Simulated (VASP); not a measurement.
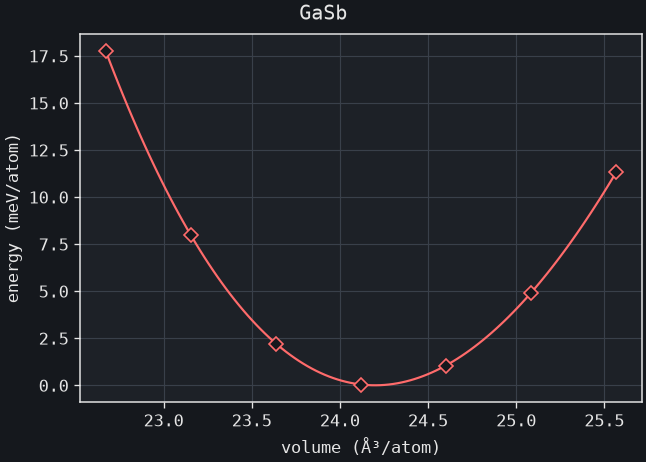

Plotted: energy against volume for GaSb, space group I-4m2 (No. 119).

The given structure:
```
CELL_PARAMETERS angstrom
-2.75343 2.75343 1.59071
2.75343 -2.75343 1.59071
2.75343 2.75343 -1.59071
ATOMIC_POSITIONS crystal
Sb 0.00000 0.00000 0.00000
Ga 0.75000 0.25000 0.50000
```

Method: plane-wave DFT, no spin polarisation; energies at scaled volumes of the given cell, shape and fractions fixed, counted from the fit's minimum, third-order Birch-Murnaghan fit (VASP 6.6.1). Level: PBE.

k mesh 10×10×10; occupations Fermi–Dirac; smearing width 0.05 eV; potentials VASP PAW PBE potentials, recommended; wave cutoff 520 eV.

From this curve and the settings, what does the calculation give for the pressure at the same points?

The pressure falls from 3.96 GPa at volume 22.67 Å³/atom to −2.52 GPa at 25.57 Å³/atom, and changes sign near 24.20 Å³/atom.

```csv
volume (Å³/atom),pressure (GPa)
22.67,3.96
23.15,2.55
23.64,1.29
24.12,0.17
24.60,-0.83
25.08,-1.72
25.57,-2.52
```

Keep in mind: the atomic fractions, and in a volume scan the shape, are frozen while scaling, which makes layered, chain and framework solids too stiff.

Wall-clock times with 2 atoms in the input: PBE single point, 96 s; PBE equation of state (7 runs), 94 s to 12 min each. They ran on one MPI rank of AMD EPYC 7R43 (Zen 3). Launch command: `mpirun -np 1 vasp_std > vasp.out`. This isn't a like-for-like benchmark. The hosts were shared with other jobs.
